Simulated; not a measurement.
**Band-structure calculation, with input and output: CoO**

- system: CoO (R-3m, 2 atoms in the cell)
- method: DFT PBE, scalar-relativistic, plane waves, PAW, spin-polarised

The structure derives from a Materials Project entry. Figures and captions count atoms from 1; the log counts them from 0 in places.

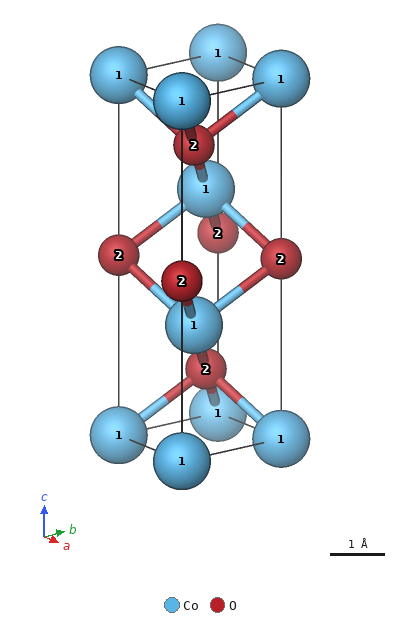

**Figure 1.** The structure (ball-and-stick view of the cell 3 times as large as that of the calculation, set on its symmetry axes, seen slightly off an axis; atoms are numbered from 1 in the order of the input). Near neighbours in the crystal (not all of them lie inside the picture): Co has 6 O at 2.12 Å; O has 6 Co at 2.12 Å.

**Summary**

```tsv
quantity	value
outcome	converged
space group (tolerance 0.01 Å)	R-3m (166)
electrons treated	23
free energy	−5692.1179 eV
Fermi energy	14.168 eV
gap on the k-point mesh	none (metallic)
net moment of the cell	2.88 μB
integrated absolute moment	2.90 μB
pressure	0.00 GPa
largest force (length of the vector)	under 0.001 eV/Å
hardware	1 thread of Intel Xeon @ 2.50GHz (Skylake/Cascade Lake), 189 GiB of memory available, shared host
wall time	3.1 min
peak memory	0.77 GiB
```

Warnings of the run: no lower state was ruled out.

**The input**
```yaml
crystal:
  lattice:
    - [1.5453433651, 0.8922044078, 2.2984937079]
    - [-1.5453433651, 0.8922044078, 2.2984937079]
    - [0.0, -1.7844088156, 2.2984937079]
  atoms:
    - { symbol: Co, position: [0.0, 0.0, 0.0], spin: 2.7 }
    - { symbol: O, position: [0.5, 0.5, 0.5], spin: 0.34 }
basis:
  ecutwfc: 420
kpoints:
  mp_grid: { grid: [18, 18, 18] }
  band_path:
    path:
      - [[0.0, 0.0, 0.0], [0.5, 0.5, 0.5], [0.73288313, 0.26711687, 0.5]]
      - [[0.5, -0.26711687, 0.26711687], [0.5, 0.0, 0.0], [0.0, 0.0, 0.0], [0.38355844, -0.38355844, 0.0]]
      - [[0.61644156, 0.0, 0.38355844], [0.5, 0.0, 0.5], [0.0, 0.0, 0.0]]
    npoints: 14
hamiltonian:
  xc: pbe
scf:
  occupations: { method: gaussian, width: 0.1 }
  n_extra_bands: 6
output:
  forces: true
  stress: true
  eigenvalues: true
  populations: true
  dos: { projected: true, de: 0.02, nscf_kmesh: { grid: [27, 27, 27] } }
  bader: true
  write_density: true
  write_potential: true
  elf: true
  volumetric_format: npy
magnetization:
  spin_polarized: true
checkpoint:
  read: start.run
  write: ck
  compress: false
  write_wavefunctions: false
  write_every: 100000
```

Launch command:
```bash
dft run input.yaml --threads 1 --pin off --max-ram 2560MiB --backend cpu --events-out ev --progress --plain --runs-dir out
```

**Log**
```
Warning: checkpoint.read: spin seed differs: saved b6bf3ae0cdc3…, current 043c9ee94ec8…; the loaded state replaces the seed-built initial guess (but the starting_ns of a DFT+U solve that opens without the state's occupation matrices), so the run may converge into the producing seed's basin, or, where the symmetry group that follows from this deck's starting moments and starting_ns does not hold the saved magnetisation, lose that magnetisation at its first build. Where atoms have moved since the state was saved, this difference can also decide whether moments are moved with them. A self-consistent run of this deck without the state starts from its starting moments and, under a DFT+U term, its starting_ns
scf.n_extra_bands = 6 over 12 filled bands (N_el = 23.0): the run solves 18 bands
Engine: dft, x86_64-unknown-linux-gnu
Pseudopotentials: kind: paw
Pseudopotential: Co, paw, valence charge 17, recommended cutoff 420 eV (normal), Co.paw
Pseudopotential: O, paw, valence charge 6, recommended cutoff 420 eV (normal), O.paw
Functional definition: PBE
  parameter kappa = 0.804
  parameter beta = 0.06672455060314922
  exchange = pbe_x(kappa = kappa, mu = beta*pi^2/3)
  correlation = pbe_c(beta = beta)
Crystal: 2 atoms, lattice volume = 19.014 Å³
Basis set: ecut = 420 eV, 367 PW (Γ), exchange–correlation on 40×40×40 points (8 copies of the dense FFT grid, shifted against one another)
Bands: 18, of which v1, the nominal top of the filled ones, is band 12 counted from 1 (11 counted from 0)
Symmetry: 12 space group operations
Space group: R-3m (ITA 166), of the structure as read, at distance tolerance 2.7e-5 Å
Magnetic group: BNS 166.97 (UNI 1327), of the structure as read, at distance tolerance 2.7e-5 Å
k-points: 580 of 5832
Non-local potential: Co, projectors of the file, l = 0: 3, l = 1: 2, l = 2: 3, l = 3: 1
Non-local potential: O, projectors of the file, l = 0: 2, l = 1: 2, l = 2: 1
PAW form: soft (Blöchl's): semilocal exchange-correlation on the pseudo side does not see the compensation charge
PAW one-centre angular grid: Co, 590 points (default); XC on 64 Gauss nodes
PAW one-centre angular grid: O, 110 points (default); XC on 64 Gauss nodes
Initial density: read from a saved state, or passed on in memory by an earlier SCF of this step, an earlier step, the calling program or the single point that the run made first
Stability of the state it starts from, as read at its close in the collinear treatment: not read negative (Ritz values of 1 − χ₀K, real part plus size of imaginary part, from 0.98 to 1.8, by its mixing steps under the symmetry group of the SCF that read it); its run was given moments
Starting moments: Σ|m| = 3.04 μB on 2 of 2 sites; this step starts from the density that it was given
Initial wavefunctions: pseudopotential atomic-orbital guess
Functional: x = pbe(κ = 0.804, μ = 0.2195149727645171), c = pbe(β = 0.06672455060314922)
iter 1 solved again at ethr=6.44e-9 eV; its pass at ethr=3.10e-3 eV (dr2=1.48e-6 eV) is discarded
SCF iter   1: F=—  HF=-5692.117938 eV  |F-HF|=—  |Δ(HF+E_count)|=         —  Δρ=4.43e-7 (↑9.27e-8 ↓4.43e-7)  dr2=3.65e-11  dr2_m=7.43e-12  M=2.882 μB ∫|m|=2.898 μB  β_m=0.30  ethr=6.44e-9  ⟨swp⟩=3.9  Hψ=152286  notcnv=0
preconditioner: auto → none  [metal: Δε(μ)=0.001 eV  Ē_g=15.560 eV  σ=0.100 eV  W_gap=0.00  n_scr=8 (ndim 8)  ℏωp=33.0 eV  f_vac=0.000  D(μ)=3.26/eV (n_scr^D=58)]
SCF iter   2: F=-5692.117937 eV  HF=-5692.117937 eV  |F-HF|=1.06e-10  |Δ(HF+E_count)|=   1.42e-8  Δρ=7.88e-7 (↑2.79e-7 ↓7.88e-7)  dr2=1.18e-10  dr2_m=2.68e-11  M=2.882 μB ∫|m|=2.898 μB  ethr=1.00e-12  ⟨swp⟩=8.1  Hψ=107744  notcnv=0
SCF 1 converged in 2 iterations: F = -5692.117937 eV  dr2 = 1.18e-10
  greatest PAW one-centre occupation: 1.004 electrons in one spin orbital (limit 2), on the Co atom at site 0 (counted from 0), in its partial waves of l = 1
NSCF: frozen V_eff on 101 k-points
NSCF: frozen V_eff on 1834 k-points
SCF converged after 2 iterations
Magnetization: 2.8820 μB (12.9410 up, 10.0590 down)
Absolute magnetization: 2.8983 μB (∫|ρ↑−ρ↓|, with the PAW one-centre terms)
Spin contamination: 0.0088 ħ² per cell (⟨S²⟩ above its minimum at these occupations)
Per-site moments (μB) at R_I (Å): [(2.4577478473673198, 0.8755192881582791), (0.31032535610480694, 0.8755192881582791)]
Free energy (F): -5692.117937 eV
Harris-Foulkes:  -5692.117937 eV  (|F-HF|=1.06e-10)
Internal energy: -5692.101637 eV  (E = F + TS)
E sigma→0 (E₀):  -5692.109787 eV
Entropy (-TS):   -0.016300 eV (-8.150 meV/atom)
Fermi energy:    14.168310 eV
--- Per-component energies (eV) ---
  E_band       = -299.389678
  E_kinetic    = 618.055440
  E_local      = -3407.866382  (includes V_loc(G=0)·N_el)
  E_nonlocal   = 513.890495
  E_hartree    = 1399.640861
  E_xc         = -228.821774
  E_vxc        = -294.086795  (∫ρ·V_xc dr)
  E_paw        = -1676.804523  (= ΣΔE_a)
  E_vpaw       = -528.667088  (= ΣTr[D̂ρ^β])
  E_aug_tail   = 0.002465  (compensation charges beyond the density's cutoff)
  E_ewald      = -2910.198221
  E_smearing   = -0.016300  (= −TS)
  E_closure    = 0.000000  (closes the sum)
  Σ components = -5692.117937   (vs F -5692.117937, Δ=0.00e0)
--- Forces (eV/Å), atoms counted from 1 ---
  atom   1  Co     0.00000000     0.00000000    -0.00000000
  atom   2  O      0.00000000    -0.00000000     0.00000000
  max |Σ_I F_I| component: 1.77e-29 eV/Å
--- Stress (GPa, compression-positive) ---
        0.008123       0.000000      -0.000000
        0.000000       0.008123      -0.000000
       -0.000000      -0.000000      -0.006747
  P = ⅓ Tr σ = 0.0032 GPa (0.032 kbar)
--- Band table (eV; the first three rows and the last of 1160) ---
  k-point 0 ↑: bands = ["-82.7045", "-46.0073", "-46.0073", "-45.8823", "-6.1780", "10.7912", "10.7912", "10.8134", "10.8134", "11.0137", "11.0137", "11.3416", "11.3626", "15.1906", "30.8507", "31.5342", "31.5342", "34.2208"]
  k-point 1 ↑: bands = ["-82.7044", "-46.0082", "-46.0074", "-45.8828", "-6.1461", "10.2876", "10.3471", "10.6429", "10.9824", "11.0599", "11.3837", "11.4143", "11.6836", "15.4152", "29.8816", "31.4649", "32.2723", "33.8538"]
  k-point 2 ↑: bands = ["-82.7041", "-46.0109", "-46.0076", "-45.8840", "-6.0529", "9.6843", "9.7892", "10.1815", "11.0387", "11.1972", "11.5175", "11.9280", "12.1433", "15.9844", "28.5627", "31.1987", "32.8761", "33.3085"]
  k-point 579 ↓: bands = ["-79.6686", "-43.0429", "-43.0222", "-43.0222", "-4.1343", "6.6796", "9.0304", "9.0304", "14.2233", "14.2233", "14.4805", "17.0390", "17.0390", "19.0042", "25.5399", "26.8721", "26.8721", "34.3165"]
--- Löwdin populations: 2 sites ---
  site symbol       q [e]    m [muB]
     0     Co     15.9155     2.4940
     1      O      6.9636     0.3921
  spilling = 0.005257 (of n_electrons = 23.000000)
--- Bader charges: 2 sites ---
  site symbol  charge [e]  shift [e]    m [muB]
     0     Co      1.2245     0.0032     2.5514
     1      O     -1.2245     0.0032     0.3306
  estimated error of the sums over rays = 2.9e-4 e
```

**File bader_charges.tsv**
```
# site	symbol	x_ang	y_ang	z_ang	partial_charge_e	electrons	volume_ang3	relative_density_drop	shared_charge_e	partial_wave_shift_e	spin_moment_mub
# quadrature_error_electrons = 2.9e-4
0	Co	0.0000	0.0000	0.0000	1.22455	25.77545	8.94	-	1.22455	0.00315	2.55138
1	O	0.0000	0.0000	3.4477	-1.22455	9.22455	10.08	-	-1.22455	0.00315	0.33058
```

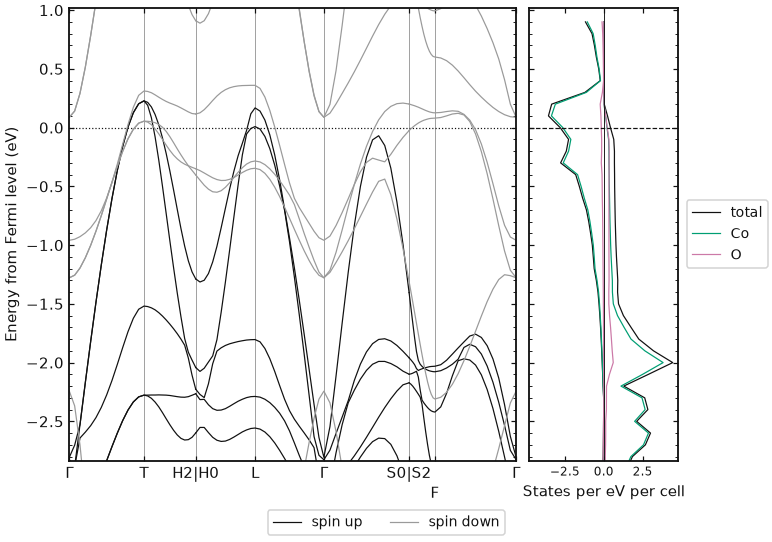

**Figure 2.** Band structure along Γ–T–H2|H0–L–Γ–S0|S2–F–Γ and density of states (projected on Löwdin-orthogonalised atomic shells), with energies from the Fermi level. Bands cross the Fermi level: a metal at this level of theory.

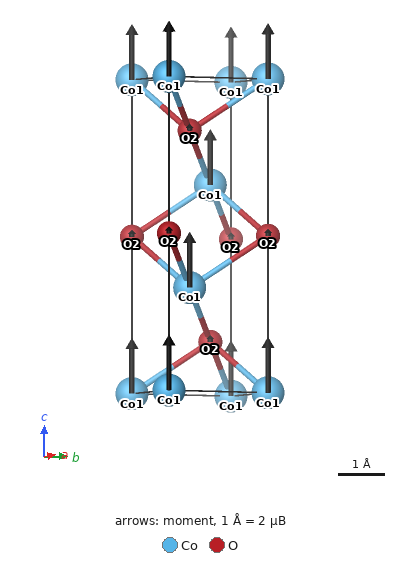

**Figure 3.** Magnetic moments of the sites as black arrows (ball-and-stick view of the cell 3 times as large as that of the calculation, set on its symmetry axes, seen at an oblique angle; atoms are numbered from 1 in the order of the input); small moments hardly show. The run is collinear, so the axis drawn is arbitrary. Site moments: Co1 (2.46 μB); O2 (0.31 μB). They are counted near the atoms and needn't add up to the moment of the cell.

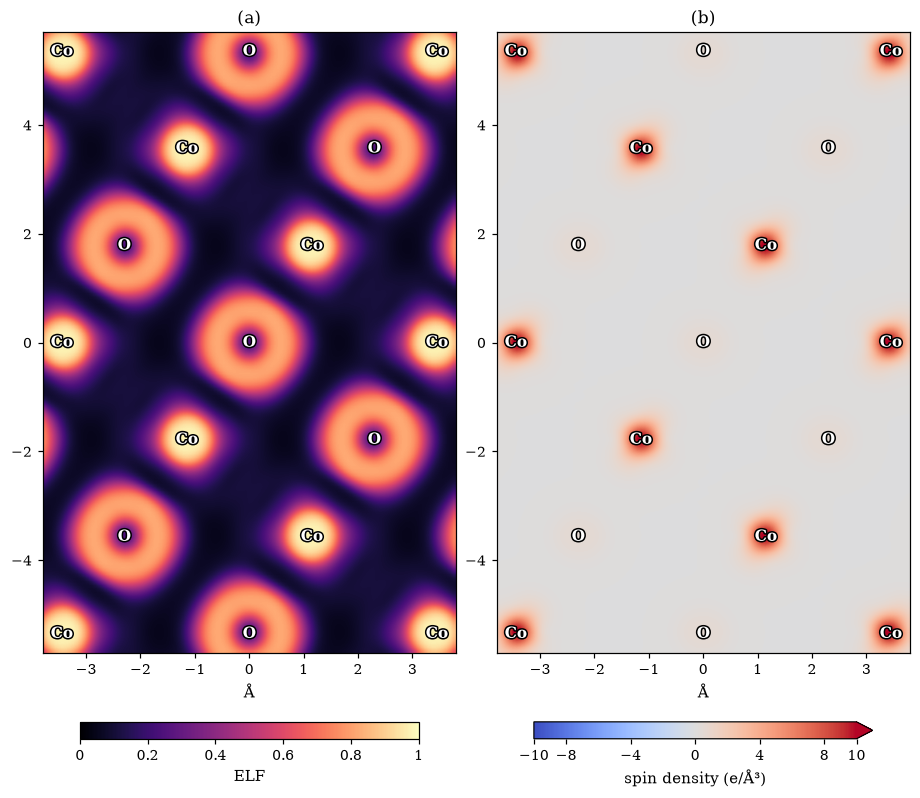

**Figure 4.** (a) electron localisation function; (b) magnetisation density (up minus down) on the (110) plane of the conventional cell. Atoms in the plane: Co and O. Co–O (2.12 Å): the ELF is about 0.15 at the midpoint (a polar contact without a shared pair, in a metal). The strong features right at Co lie inside the PAW spheres (semicore, d or f shells) and say nothing about bonding. The cell of the calculation (2 atoms) carries 2.9 μB net. The fields are those of the smooth PAW valence density.

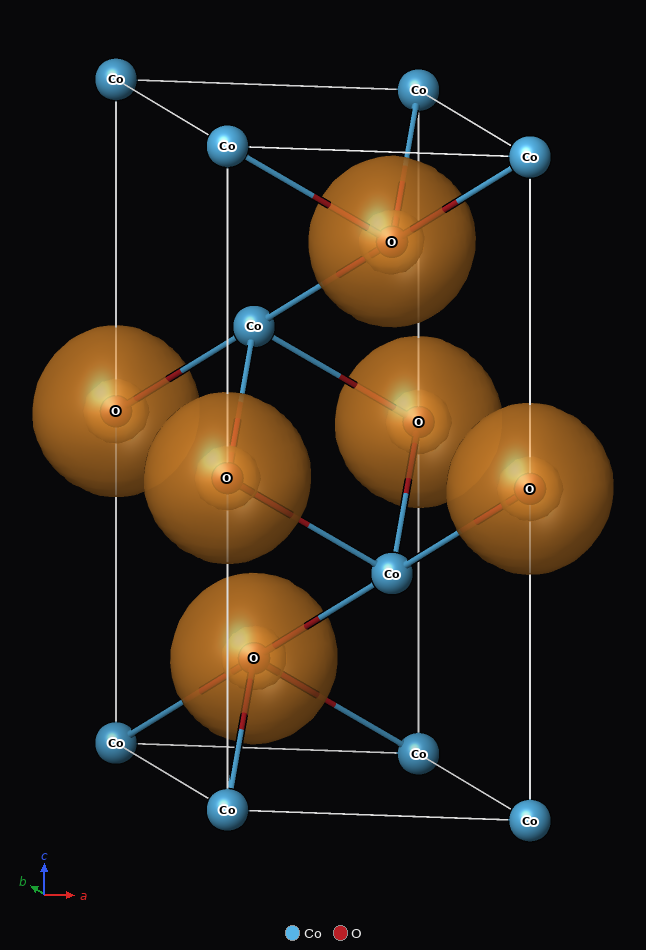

**Figure 5.** Isosurface of the electron localisation function at 0.65 (orange), seen slightly off an axis. Core shells and regions of very low density are left out. Sticks mark near contacts. The outline is the cell set on symmetry axes. Along the contacts the grid gives the following. Co–O (2.12 Å): the ELF is about 0.15 at the midpoint (no shared pair; the contact is polar).

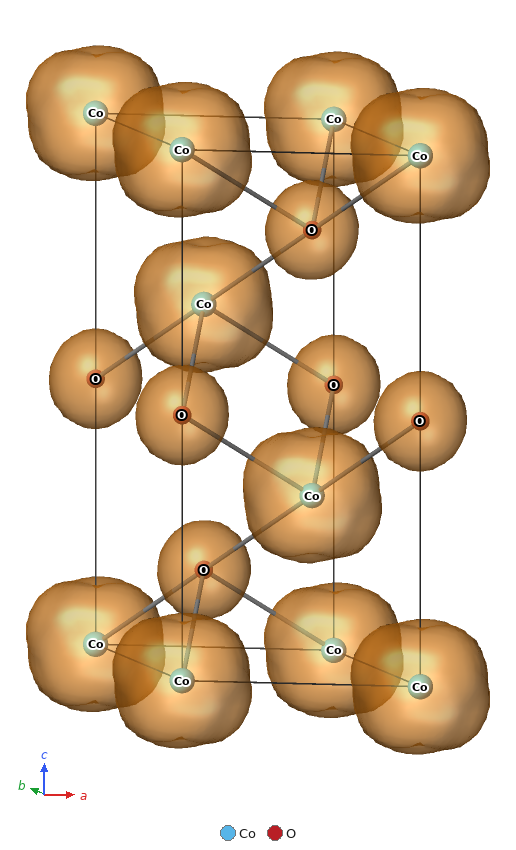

**Figure 6.** Isosurface of the magnetisation density (up minus down) at +0.1 e/Å³ (orange), seen slightly off an axis. Sticks mark near contacts. The outline is the cell set on symmetry axes. The cell of the calculation (2 atoms) carries 2.9 μB net.
